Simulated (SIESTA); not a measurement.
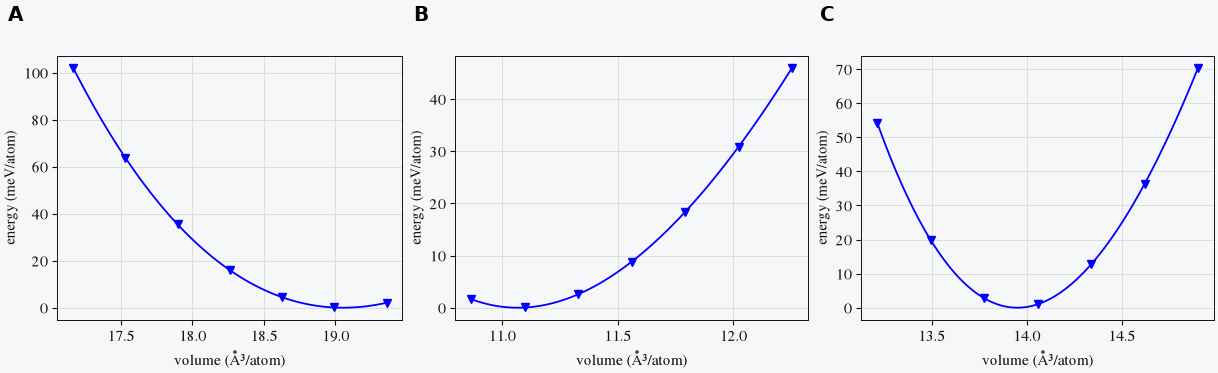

Each panel shows the energy against volume for one of these solids: Ir, Fm-3m (No. 225); PtS₂, P-3m1 (No. 164); ZnF₂, P4_2/mnm (No. 136).

How it was computed, with SIESTA 5.4.2: DFT in numerical atomic orbitals with pseudopotentials, no spin polarisation; energies at scaled volumes of the given cell, shape and fractions fixed, counted from the fit's minimum, third-order Birch-Murnaghan fit. Level: LDA.

Q: Match the panels to the solids.

A: A is PtS₂ (energy from 0 meV/atom to 102 meV/atom, V0 19.05 Å³/atom, B0 144 GPa); B is ZnF₂ (energy from 0.05 meV/atom to 46.04 meV/atom, V0 11.07 Å³/atom, B0 139 GPa); C is Ir (energy from 0.97 meV/atom to 70.42 meV/atom, V0 13.95 Å³/atom, B0 400 GPa).

For Ir, limits of the calculation: mulliken charges of long orbitals; short basis over semicore shells; valence orbitals made in semicore potential.

For PtS₂, limits of the calculation: mulliken charges of long orbitals; short basis over semicore shells; spin-orbit coupling left out, heavy elements; the atomic fractions, and in a volume scan the shape, are frozen while scaling, which makes layered, chain and framework solids too stiff.

For ZnF₂, limits of the calculation: mulliken charges of long orbitals; short basis over semicore shells; valence orbitals made in semicore potential; the atomic fractions, and in a volume scan the shape, are frozen while scaling, which makes layered, chain and framework solids too stiff.

Run times: 3 timed runs behind this (LDA equation of state) took 2.5 to 4.3 min of wall time each, on one thread of Arm Neoverse V1 or Intel Xeon 6975P-C (Granite Rapids). The hosts were shared with other jobs.
